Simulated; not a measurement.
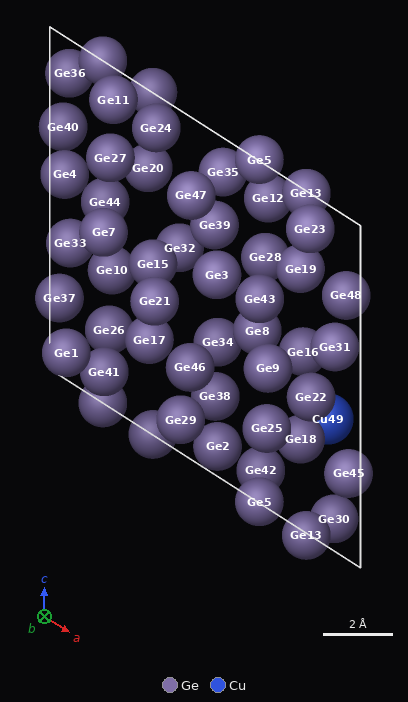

**Figure 1.** The structure (spheres-only view of the cell of the calculation, along the b axis; atoms are numbered from 1 in the order of the input). An atom can appear more than once, as a periodic image.

# CuGe₄₈: single-point calculation (part 1 of 2)

System: CuGe₄₈ (defect cell, 49 atoms in the cell).
Method: DFT PBE, scalar-relativistic, plane waves, PAW, spin-polarised.

The structure derives from an entry of the Crystallography Open Database. Figures and captions count atoms from 1; the log counts them from 0 in places.

The program's output:
```
Engine: dft, x86_64-unknown-linux-gnu
Pseudopotentials: kind: paw
Pseudopotential: Ge, paw, valence charge 14, recommended cutoff 420 eV (normal), Ge.paw
Pseudopotential: Cu, paw, valence charge 19, recommended cutoff 420 eV (normal), Cu.paw
Functional definition: PBE
  parameter kappa = 0.804
  parameter beta = 0.06672455060314922
  exchange = pbe_x(kappa = kappa, mu = beta*pi^2/3)
  correlation = pbe_c(beta = beta)
Crystal: 49 atoms, lattice volume = 981.804 Å³
Basis set: ecut = 420 eV, 19211 PW (Γ), exchange–correlation on 150×150×150 points (8 copies of the dense FFT grid, shifted against one another)
Bands: 416, of which v1, the nominal top of the filled ones, is band 346 counted from 1 (345 counted from 0)
Symmetry: 1 space group operations
Space group: P1 (ITA 1), of the structure as read, at distance tolerance 9.9e-5 Å
Magnetic group: BNS 1.1 (UNI 1), of the structure as read, at distance tolerance 9.9e-5 Å
k-points: 8
Non-local potential: Ge, projectors of the file, l = 0: 2, l = 1: 2, l = 2: 3, l = 3: 1
Non-local potential: Cu, projectors of the file, l = 0: 3, l = 1: 2, l = 2: 3, l = 3: 1
PAW form: soft (Blöchl's): semilocal exchange-correlation on the pseudo side does not see the compensation charge
PAW one-centre angular grid: Ge, 590 points (default); XC on 64 Gauss nodes
PAW one-centre angular grid: Cu, 590 points (default); XC on 64 Gauss nodes
Initial density: superposition of atomic densities (chi_scale 0.1, normalization cell)
Starting moments: Σ|m| = 1 μB on 5 of 49 sites
Initial wavefunctions: pseudopotential atomic-orbital guess
Functional: x = pbe(κ = 0.804, μ = 0.2195149727645171), c = pbe(β = 0.06672455060314922)
SCF iter   1: F=—  HF=-212778.257294 eV  |F-HF|=—  |Δ(HF+E_count)|=         —  Δρ=3.38e-2 (↑3.38e-2 ↓3.09e-2)  dr2=3.23e1  dr2_m=3.42e-1  M=0.013 μB ∫|m|=0.206 μB  β_m=0.30  ethr=3.10e-3  ⟨swp⟩=6.0  Hψ=22079  notcnv=0
preconditioner: auto → Resta (q_TF=auto, 2.573 Å⁻¹)  ε∞=3.0  [insulator: Δε(μ)=0.101 eV  Ē_g=21.964 eV  σ=0.050 eV  W_gap=0.84  n_scr=304 (ndim 8)  ℏωp=31.0 eV  f_vac=0.000  D(μ)=1.96/eV (n_scr^D=0)  ε∞_Penn≈3.0]
spin=Collinear: Resta preconditioning applied to the charge; magnetization (m = ρ↑ − ρ↓) channel mixes plain (no charge-response kernel on spin).
SCF iter   2: F=—  HF=-212778.400974 eV  |F-HF|=—  |Δ(HF+E_count)|=   1.44e-1  Δρ=2.25e-2 (↑1.85e-2 ↓2.25e-2)  dr2=1.20e1  dr2_m=2.08e-1  M=0.014 μB ∫|m|=0.075 μB  β_m=0.30  ethr=3.10e-3  ⟨swp⟩=3.6  Hψ=13652  notcnv=0  defer=998
SCF iter   3: F=—  HF=-212776.121271 eV  |F-HF|=—  |Δ(HF+E_count)|=    2.28e0  Δρ=1.05e-2 (↑1.00e-2 ↓1.05e-2)  dr2=2.79e0  dr2_m=1.00e-1  M=0.015 μB ∫|m|=0.066 μB  β_m=0.30  ethr=1.74e-3  ⟨swp⟩=2.1  Hψ=13316  notcnv=0  defer=1006
SCF iter   4: F=—  HF=-212776.638161 eV  |F-HF|=—  |Δ(HF+E_count)|=   5.17e-1  Δρ=1.47e-2 (↑1.47e-2 ↓1.28e-2)  dr2=6.06e0  dr2_m=4.77e-2  M=0.007 μB ∫|m|=0.066 μB  β_m=0.30  ethr=4.04e-4  ⟨swp⟩=3.0  Hψ=13394  notcnv=0  defer=1008
SCF iter   5: F=—  HF=-212775.962098 eV  |F-HF|=—  |Δ(HF+E_count)|=   6.76e-1  Δρ=5.23e-3 (↑3.44e-3 ↓5.23e-3)  dr2=5.05e-1  dr2_m=2.71e-2  M=0.007 μB ∫|m|=0.038 μB  β_m=0.30  ethr=4.04e-4  ⟨swp⟩=3.6  Hψ=12261  notcnv=0  defer=1008
SCF iter   6: F=—  HF=-212775.898808 eV  |F-HF|=—  |Δ(HF+E_count)|=   6.33e-2  Δρ=1.27e-3 (↑1.27e-3 ↓1.27e-3)  dr2=4.93e-3  dr2_m=1.36e-2  M=0.005 μB ∫|m|=0.031 μB  β_m=0.30  ethr=7.31e-5  ⟨swp⟩=2.0  Hψ=13312  notcnv=0  defer=1008
SCF iter   7: F=—  HF=-212775.898936 eV  |F-HF|=—  |Δ(HF+E_count)|=   1.28e-4  Δρ=1.06e-3 (↑8.12e-4 ↓1.06e-3)  dr2=4.00e-3  dr2_m=7.03e-3  M=0.004 μB ∫|m|=0.024 μB  β_m=0.30  ethr=7.14e-7  ⟨swp⟩=2.0  Hψ=11178  notcnv=0  defer=1008
Mixer restart at iter 7: flushing history
spin-set hold released at iteration 7 (site moments contracting): the magnetisation degrees of freedom join the quasi-Newton model from the next iteration; the mixer history was flushed
SCF iter   8: F=—  HF=-212775.899176 eV  |F-HF|=—  |Δ(HF+E_count)|=   2.40e-4  Δρ=6.97e-4 (↑6.97e-4 ↓6.18e-4)  dr2=8.27e-4  dr2_m=3.62e-3  M=0.003 μB ∫|m|=0.019 μB  β_m=0.55  ethr=5.78e-7  ⟨swp⟩=2.0  Hψ=11170  notcnv=0  defer=1008
SCF iter   9: F=—  HF=-212775.901769 eV  |F-HF|=—  |Δ(HF+E_count)|=   2.59e-3  Δρ=7.65e-4 (↑4.83e-4 ↓7.65e-4)  dr2=1.12e-2  dr2_m=3.99e-4  M=0.001 μB ∫|m|=0.009 μB  β_m=0.44  ethr=1.20e-7  ⟨swp⟩=3.0  Hψ=11306  notcnv=0  defer=1008
SCF iter  10: F=—  HF=-212775.900028 eV  |F-HF|=—  |Δ(HF+E_count)|=   1.74e-3  Δρ=1.22e-4 (↑1.22e-4 ↓5.44e-5)  dr2=2.11e-4  dr2_m=1.26e-5  M=0.000 μB ∫|m|=0.004 μB  β_m=0.54  ethr=1.20e-7  ⟨swp⟩=3.0  Hψ=11292  notcnv=0  defer=1008
SCF iter  11: F=—  HF=-212775.900037 eV  |F-HF|=—  |Δ(HF+E_count)|=   9.25e-6  Δρ=4.11e-5 (↑4.11e-5 ↓1.87e-5)  dr2=3.01e-5  dr2_m=2.12e-6  M=0.000 μB ∫|m|=0.002 μB  β_m=0.65  ethr=3.06e-8  ⟨swp⟩=2.0  Hψ=8990  notcnv=0  defer=1008
SCF iter  12: F=—  HF=-212775.900247 eV  |F-HF|=—  |Δ(HF+E_count)|=   2.10e-4  Δρ=6.38e-6 (↑5.25e-6 ↓6.38e-6)  dr2=2.80e-6  dr2_m=6.75e-8  M=0.000 μB ∫|m|=0.001 μB  β_m=0.65  ethr=4.36e-9  ⟨swp⟩=2.0  Hψ=6979  notcnv=0  defer=1008
SCF iter  13: F=—  HF=-212775.900247 eV  |F-HF|=—  |Δ(HF+E_count)|=   3.63e-7  Δρ=7.40e-6 (↑5.83e-6 ↓7.40e-6)  dr2=1.28e-6  dr2_m=1.51e-8  M=0.000 μB ∫|m|=0.000 μB  β_m=0.78  ethr=4.05e-10  ⟨swp⟩=2.0  Hψ=11172  notcnv=0  defer=1008
SCF iter  14: F=—  HF=-212775.900248 eV  |F-HF|=—  |Δ(HF+E_count)|=   1.14e-7  Δρ=8.99e-7 (↑8.99e-7 ↓7.24e-7)  dr2=6.90e-8  dr2_m=7.39e-10  M=0.000 μB ∫|m|=0.000 μB  β_m=0.71  ethr=1.45e-11  ⟨swp⟩=7.4  Hψ=29629  notcnv=0
SCF iter  15: F=-212775.900248 eV  HF=-212775.900248 eV  |F-HF|=1.42e-8  |Δ(HF+E_count)|=   1.40e-9  Δρ=4.88e-7 (↑4.74e-7 ↓4.88e-7)  dr2=1.74e-8  dr2_m=1.71e-11  M=0.000 μB ∫|m|=0.000 μB  ethr=9.99e-12  ⟨swp⟩=3.0  Hψ=12583  notcnv=0
SCF 1 converged in 15 iterations: F = -212775.900248 eV  dr2 = 1.74e-8
  greatest PAW one-centre occupation: 1.000 electrons in one spin orbital (limit 2), on the Cu atom at site 48 (counted from 0), in its partial waves of l = 0
```

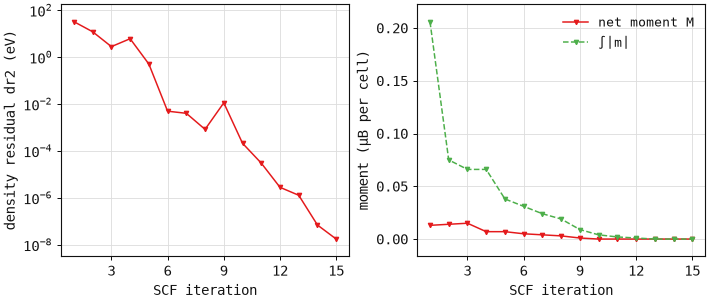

**Figure 2.** Convergence of the self-consistent field: density residual dr2 and magnetic moment against the SCF iteration. The residual falls unevenly and jumps up by a factor of two or more 2 times on the way down. The net moment stays at 0.0 μB per cell, and ∫|m| falls to zero.

```
WARN: the starting moments were not kept: the SCF closed with an absolute magnetisation of 1.5e-5 μB, where they sum to 1 μB in size (5 sites). That is at most 0.1 of that sum. Measured as dr2_m measures the in/out step, that magnetisation stands 2.5e-12 eV from none, at or under the dr2_threshold of 1.0e-7 eV: it is no larger than a step whose dr2_m would equal this threshold. The system may hold no moment; this SCF shows only that its start led to no more than that. To try another start: raise the starting moments (crystal.atoms[].spin, magnetization.per_species, magnetization.initial_magnetization, or on a non-collinear deck that types none of these the spinor_matrix: blocks that start its atoms; where the total moment is fixed, keep their sum and leave initial_magnetization as it is; typed ones take the place of any that the run laid by itself, positive ones on a crystal's lanthanoids without a Hubbard term where scf.initial_density.shell_occupations: [] is typed) or, if the notice of its spin-set hold's release reads "site moments contracting" or "site moments show no strong build", lengthen the hold (scf.mixing.spin_hold: { on: { confirm: 4 } }). Each may lead to a state that holds a moment. A second SCF, from the converged charge density, with the starting moments and any scf.initial_density.shell_occupations laid on it anew, would have followed, and was not run: the deck does not ask for one (magnetization.retry_lost_moments is false, the default). To let it run, set magnetization.retry_lost_moments: true and run the deck again, where that key's refused combinations let it; where memory then withholds it, that run's warning says so.
SCF converged after 15 iterations
Magnetization: 0.0000 μB (345.5000 up, 345.5000 down)
Absolute magnetization: 0.0000 μB (∫|ρ↑−ρ↓|, with the PAW one-centre terms)
Spin contamination: 0.0000 ħ² per cell (⟨S²⟩ above its minimum at these occupations)
Per-site moments (μB) at R_I (Å): [(-4.473320571058341e-8, 1.0081458379678534), (4.567702289154497e-8, 1.0177110889631569), (3.083301873542331e-8, 1.025029665743135), (-6.716073641993626e-8, 1.0216071664037094), (-1.747914511729829e-7, 1.0271303377548098), (-4.984992033421253e-10, 1.0274980637535385), (-1.5229223164103836e-7, 1.028162300313099), (-5.031646820715456e-8, 1.0270510571661016), (-1.1143963206128798e-7, 1.027473204212482), (-5.2044373405265656e-8, 1.026374510150022), (2.0504221829549506e-8, 1.0295493049824749), (-8.67274054402037e-8, 1.0259458612379693), (1.1325320324584782e-7, 1.0224267256745363), (-1.0629866120607779e-8, 1.0237505148999593), (9.07330918703687e-9, 1.0217514081168864), (3.059507403996942e-7, 0.9731953338315062), (3.533269449257408e-8, 1.029843091303319), (-9.576140165177513e-8, 0.9873398713430069), (-7.954018849523641e-8, 1.025029665743135), (2.813097788451464e-8, 1.0253396983402192), (1.1261637816235967e-7, 1.0287001410204535), (6.097243846336732e-8, 1.022375125064327), (7.309150063302535e-8, 1.0240480421364064), (-7.755242572009954e-8, 1.0246448890715585), (4.022997969782438e-8, 1.0271303377548098), (1.1818946363966255e-8, 1.0274131060456377), (-1.1787116400630842e-7, 1.028162300313099), (-1.1544838755029527e-8, 1.0270914368195359), (6.172593994463654e-8, 1.0305863866172185), (-3.886718203437955e-8, 1.0224267256745363), (3.799843652649788e-8, 1.0307306723125749), (2.370685079209824e-8, 1.0282024489853638), (-1.2004766498313588e-7, 1.0126962825281813), (-9.970878299860498e-8, 1.0289350543832712), (3.355677009489148e-8, 1.0294876816848906), (-3.285012586337335e-8, 1.0186527390879128), (3.332394914561215e-8, 1.0256408085414017), (-6.663345596955366e-8, 1.0237505148999593), (5.551951814375266e-9, 1.0267051015890991), (-4.8331002127563445e-8, 1.0178924393436544), (-3.488955955866833e-8, 1.0301115599320985), (7.696615574915181e-8, 1.0259458612379693), (-8.363400152993439e-9, 1.027473204212482), (1.2103108972827686e-7, 1.026374510150022), (1.9142511381111782e-7, 0.9589921573795522), (8.729769252764626e-8, 1.0293302896976695), (7.921184482282072e-8, 1.0280946639303048), (1.3683441684853783e-7, 1.0282803033551107), (1.0536582404390185e-7, 0.9589921573795522)]
Free energy (F): -212775.900248 eV
Harris-Foulkes:  -212775.900248 eV  (|F-HF|=1.42e-8)
Internal energy: -212775.892432 eV  (E = F + TS)
E sigma→0 (E₀):  -212775.896340 eV
Entropy (-TS):   -0.007815 eV (-0.159 meV/atom)
Fermi energy:    10.251490 eV
--- Per-component energies (eV) ---
  E_band       = -6631.176051
  E_kinetic    = 5647.811898
  E_local      = -116127.982010  (includes V_loc(G=0)·N_el)
  E_nonlocal   = 20441.788076
  E_hartree    = 51013.438869
  E_xc         = -3723.918539
  E_vxc        = -3225.493335  (∫ρ·V_xc dr)
  E_paw        = -98574.428184  (= ΣΔE_a)
  E_vpaw       = -15394.191176  (= ΣTr[D̂ρ^β])
  E_aug_tail   = 0.015202  (compensation charges beyond the density's cutoff)
  E_ewald      = -71452.617744
  E_smearing   = -0.007815  (= −TS)
  E_closure    = -0.000000  (closes the sum)
  Σ components = -212775.900248   (vs F -212775.900248, Δ=0.00e0)
--- Forces (eV/Å), atoms counted from 1 ---
  atom   1  Ge     0.00683312    -0.01096385    -0.00345151
  atom   2  Ge     0.00283703     0.00374980    -0.00298518
  atom   3  Ge    -0.00601504    -0.00930294    -0.01504159
  atom   4  Ge    -0.00527336     0.00595698    -0.00056538
  atom   5  Ge    -0.00436370    -0.00801797     0.00608545
  atom   6  Ge     0.00509506     0.00096107     0.00303282
  atom   7  Ge     0.02398214     0.00321020    -0.01064224
  atom   8  Ge    -0.00131670     0.00028634    -0.00870394
  atom   9  Ge    -0.00356940     0.01014434     0.00679921
  atom  10  Ge    -0.00302990     0.00350632     0.00287912
  atom  11  Ge     0.00736297     0.00116677     0.00343509
  atom  12  Ge     0.00688403     0.00312249    -0.00467380
  atom  13  Ge    -0.00169897     0.00425337     0.01127928
  atom  14  Ge     0.00584800     0.00610957    -0.00976423
  atom  15  Ge    -0.00554444    -0.00146261     0.00157586
  atom  16  Ge    -0.01001135     0.00067709     0.02294382
  atom  17  Ge     0.00224253     0.00292236    -0.00395366
  atom  18  Ge    -0.00582228    -0.00196674    -0.00795464
  atom  19  Ge    -0.01657045     0.00516053     0.00242519
  atom  20  Ge     0.01450821     0.00108575     0.00226929
  atom  21  Ge     0.00253287     0.00480739     0.01238256
  atom  22  Ge     0.01159012    -0.01159420     0.00464558
  atom  23  Ge     0.01138413    -0.00253443    -0.00152365
  atom  24  Ge    -0.00158779     0.00279810     0.00399365
  atom  25  Ge     0.00228795    -0.00152351    -0.00046966
  atom  26  Ge    -0.00079609    -0.00366478     0.00289486
  atom  27  Ge    -0.01992620    -0.00316791    -0.00730069
  atom  28  Ge     0.00009243     0.00205485     0.00031388
  atom  29  Ge    -0.01153853    -0.00696195    -0.00992947
  atom  30  Ge    -0.00300412    -0.00440791    -0.00700922
  atom  31  Ge     0.00527225    -0.00692677    -0.00735603
  atom  32  Ge    -0.00218502     0.00435320    -0.00251735
  atom  33  Ge    -0.00688565    -0.00564513    -0.00715388
  atom  34  Ge    -0.01045133     0.00484716    -0.00244380
  atom  35  Ge     0.00062029    -0.00394896    -0.00727661
  atom  36  Ge     0.01086463     0.00383595     0.00668867
  atom  37  Ge    -0.00307388    -0.00257117    -0.00259227
  atom  38  Ge     0.00431127    -0.00103692     0.00051002
  atom  39  Ge     0.00257918     0.00054570    -0.00040353
  atom  40  Ge     0.00636811    -0.00931577    -0.00900705
  atom  41  Ge     0.00272114     0.00905039    -0.00551972
  atom  42  Ge     0.01361566     0.01331114    -0.00865603
  atom  43  Ge    -0.00454073    -0.00496353     0.00206704
  atom  44  Ge    -0.00002858     0.00397730     0.00623342
  atom  45  Ge    -0.00519405    -0.00070404     0.03058527
  atom  46  Ge    -0.00121872    -0.01181228     0.00536704
  atom  47  Ge    -0.00311445    -0.00180257    -0.00056607
  atom  48  Ge    -0.00845894     0.00288223     0.00206727
  atom  49  Cu    -0.00461981     0.00951962     0.00699091
  max |Σ_I F_I| component: 6.40e-6 eV/Å
--- Band table (eV; the first three rows and the last of 16) ---
  k-point 0 ↑: bands = ["-103.3282", "-60.8208", "-60.7000", "-60.5966", "-14.8220", "-14.8200", "-14.7932", "-14.7762", "-14.7739", "-14.7678", ... 206 levels left out ..., "-14.4376", "-14.4357", "-14.4341", "-14.4338", "-14.4323", "-14.4300", "-14.4279", "-14.4267", "-14.4237", "-14.4233", "-14.4217", "-14.4188", "-14.4179", "-14.4160", "-14.4138", "-14.4121", "-14.4097", "-14.4067", "-14.4029", "-14.3983", "-14.3956", "-14.3898", "-14.3895", "-14.3878", "-14.3853", "-14.3768", "-14.3707", "-14.3595", "-2.9981",
      "-1.6189", "-1.5974", "-1.5737", "-1.5484", "-1.1621", "-1.1415", "-1.1364", "-1.1141", "-1.0719", "-1.0555", "-1.0156", "-0.9955", "-0.4964", "-0.4696", "0.3540", "0.5724", "0.6082", "0.8543", "0.8754", "0.9958", "1.3368", "1.3849", "1.5737", "1.6027", "1.6432", "1.6672", "1.6742", "1.6982", "1.7093", "1.7175", "2.7481", "2.8243", "3.1906", "3.2840", "3.3186", "3.3343", "3.3673", "3.6584", "3.7292", "3.8529",
      "3.9976", "4.0455", "4.0600", "4.0978", "4.1635", "4.2276", "4.2710", "5.4754", "5.5456", "5.6525", "5.7110", "5.7366", "5.7991", "5.8439", "5.9398", "6.0556", "6.2029", "6.2626", "6.3022", "6.3704", "6.4877", "6.5959", "6.6798", "6.7466", "6.7692", "6.7980", "6.8933", "7.2353", "7.3866", "7.6658", "7.7133", "7.7966", "7.8185", "7.8391", "8.0281", "8.0943", "8.1271", "8.2457", "8.3903", "8.4641",
      "8.4804", "8.4925", "8.5274", "8.5416", "8.5804", "8.6120", "8.6890", "8.7242", "8.7556", "8.7616", "8.8483", "8.9756", "9.0164", "9.0384", "9.0778", "9.2250", "9.2505", "9.2965", "9.4604", "9.4741", "10.1815", "10.1899", "10.2295", "10.2680", "10.6128", "10.6881", "10.7544", "10.7706", "10.8116", "10.8709", "10.9429", "11.1035", "11.1225", "11.1612", "11.2669", "11.3186", "11.4364", "11.6135", "11.6895", "11.8893",
      "11.9217", "12.0215", "12.0462", "12.1137", "12.6145", "12.8422", "12.9161", "12.9333", "12.9581", "13.0018", "13.0376", "13.1016", "13.1197", "13.1359", "13.1808", "13.1996", "13.2984", "13.5626", "13.5982", "13.6537", "13.6675", "13.7470", "13.7928", "13.8388", "13.8730", "13.9023", "13.9595", "13.9643", "13.9971", "14.0545", "14.3408", "14.3871", "14.8557", "14.8859", "14.9961", "15.0703", "15.1182", "15.1281", "15.3577", "15.4164",
      "15.4400", "15.4520", "15.5187", "15.5761", "15.7216", "15.7420", "15.7997", "15.8250", "15.8346", "15.8741", "15.9525"]
```

Run time: the run behind this (49 atoms in its input) took 1.7 min (wall time) on 8 threads of AMD EPYC 9R45 (Zen 5), with a peak memory of 12 GiB. Launch command: `dft run input.yaml --threads 8 --pin off --max-ram 16384MiB --backend cpu --events-out ev --progress --plain --runs-dir out`. The host was shared, so the time is rough. The program was a development build.
